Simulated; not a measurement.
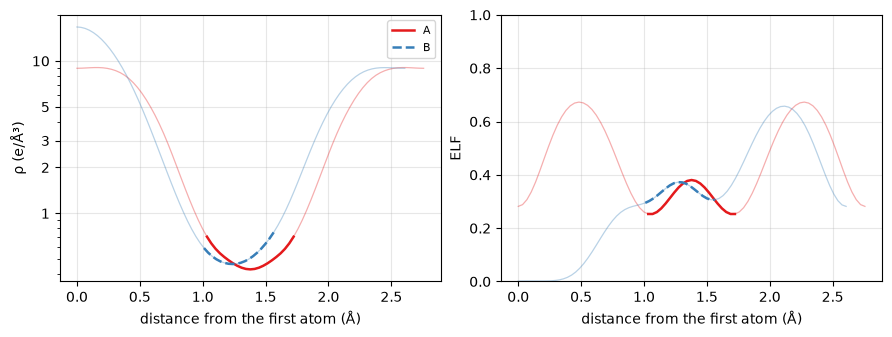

Figure 1: SnIr. Valence charge density (pseudo) and electron localisation function along straight lines between neighbouring atoms. Thin, pale parts lie inside the atomic spheres.

Space group P6₃/mmc; changed on purpose from its base cell (volume × 0.88, shape and atoms relaxed); computed pressure about 27 GPa in this cell; computed without spin polarisation.

Level of theory: DFT PBE, scalar-relativistic, plane waves, PAW.

In a PAW calculation such maps are meaningful between the atoms, not at the nuclei.

Question: Which curve belongs to which contact (Ir–Ir and Sn–Ir)? The first atom named is at distance zero.

Answer: Curve A: Ir–Ir (2.76 Å): ρ is about 0.43 e/Å³ halfway; the ELF is about 0.40 at the midpoint. Curve B: Sn–Ir (2.61 Å): the density is about 0.47 e/Å³ at the midpoint; the ELF is about 0.35 at the midpoint.

Time and hardware: the PBE fixed-volume relaxation behind this (4 atoms in its input) took 27 s of wall time on one thread of Intel Xeon 6975P-C (Granite Rapids). The host was shared, and the program was a development build.
